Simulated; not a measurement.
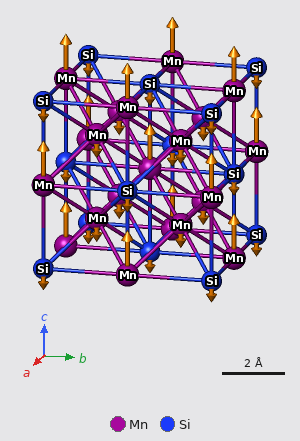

The lowest optical mode of crystalline Mn3Si, space group Fm-3m (No. 225), at the zone centre. The orange arrows are the displacements of the atoms (eigenvector over the root of the mass), of arbitrary overall length and sign. The picture is a ball-and-stick view of the conventional cell (4 times the calculation's cell), seen slightly off an axis. Lengths and directions refer to the drawn axes.

Method: DFT PBE, scalar-relativistic, plane waves, PAW. Settings: plane-wave cutoff 420 eV; k-point mesh 14 × 14 × 14; occupations gaussian; smearing width 0.2 eV; collinear spin.

The frequencies depend somewhat on the k-mesh and the smearing.

**Is the structure stable against all modes at this point?**

Yes: this softest mode has a real frequency, and so have all others here. That speaks for this wave vector alone: the rest of the zone wasn't checked in this run. This is the T₁u mode (triply degenerate; one member of the set is drawn) at 226 cm⁻¹, the lowest optical level, infrared-active by symmetry. The Mn (4b) sublattice moves against the Mn (8c) and Si sublattices, along c; the kinetic energy is shared as Mn 95 %, Si 5 %. The crystal is a metal, so free carriers screen the infrared response.

The PBE phonon run behind this took 16 min of wall time on one thread of Intel Xeon at 2.5 GHz (Skylake/Cascade Lake), with a peak memory of 1.6 GiB. Command: `dft run input.yaml --threads 1 --pin off --max-ram 2560MiB --backend cpu --events-out ev --progress --plain --runs-dir out`. The host was shared with other jobs. The program was a development build.
